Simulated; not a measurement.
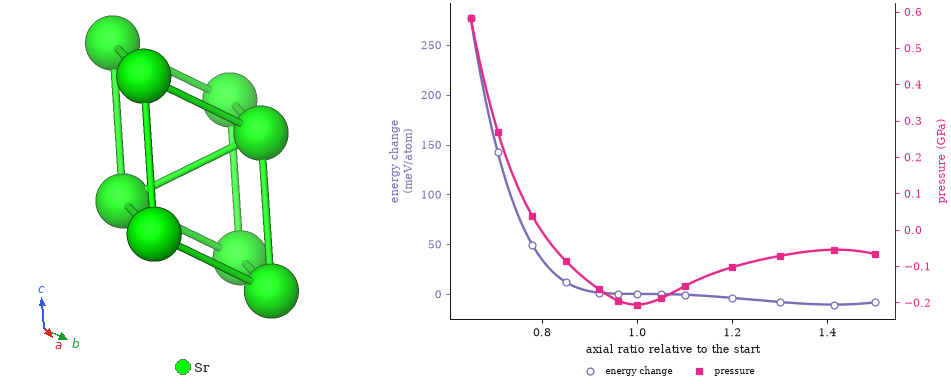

The figure shows the energy change and pressure against relative axial ratio for Sr, space group Im-3m (No. 229). The cell is drawn beside the plot.

Structure:
```
CELL_PARAMETERS angstrom
-2.42500 2.42500 2.42500
2.42500 -2.42500 2.42500
2.42500 2.42500 -2.42500
ATOMIC_POSITIONS crystal
Sr 0.00000 0.00000 0.00000
```

Method: deformation of a crystal at fixed volume, lengths along the axis scaled against those across it, fractional coordinates fixed, by plane-wave density functional theory with PAW datasets, free energies less that of the undisturbed cell, pressure positive in compression; scalar-relativistic. Level: r2SCAN, no spin polarisation.

wave cutoff 500 eV; k mesh 16×16×16; occupations Gaussian; smearing width 0.15 eV; k shift (0, 0, 0) (mesh steps); start as given; path tetragonal; axis direction (0, 0, 1) (Cartesian unit vector).

Q: At which relative axial ratio is the energy change least?

A: The lowest computed point is at relative axial ratio 1.414 (−11 meV/atom).

Q: Read off the course of the pressure.

A: It goes from 0.583 GPa at relative axial ratio 0.650 to −0.067 GPa at 1.500, not monotonically, with a low of −0.206 GPa at 1.000, and changes sign near 0.80.

Limits of the calculation: reference crystal is not relaxed.

Timing: 13 of the runs behind this (r2SCAN single point) needed 17 to 39 s of wall time each (median 27 s), on one thread of Arm Neoverse V1. Launch command: `dft run input.yaml --threads 1 --pin off --max-ram 2560MiB --backend cpu --events-out ev --progress --plain --runs-dir out`. The hosts were shared, so the times are rough. The program was a development build.
